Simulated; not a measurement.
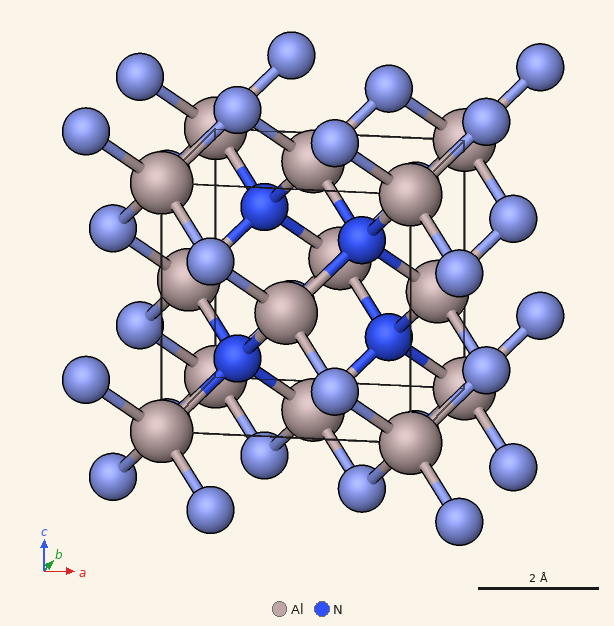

Drawn in the ball-and-stick manner and seen slightly off an axis. The frame is the conventional unit cell; atoms at its boundary are shown with their periodic copies. Outside the box, the atoms bonded to those within are drawn, in fainter colours.

> What is the formula unit?

AlN. The cell holds 4 Al, 4 N, counting shared atoms by their share.

> What is the Bravais lattice?

Face-centred cubic.

> What space-group symmetry does the structure have?

F-43m (No. 216), with Al on 4a and N on 4c.

> What is the name of this structure type?

Zinc blende (sphalerite type).

> What is the coordination of N?

Each N has four Al in a tetrahedral arrangement at about 1.8 Å.

> What does the coordination shell of Al look like?

Each Al has four N in a tetrahedral arrangement at about 1.8 Å.

Provenance: a structure listed in the Materials Project. The cell was then strained or its atoms displaced on purpose. It was the input of a calculation with the program.

Run time: the PBE phonon run behind this took 11 s (wall time) on one thread of AMD EPYC 9R45 (Zen 5), with a peak memory of 0.5 GiB. The host was shared with other jobs. The program was a development build.
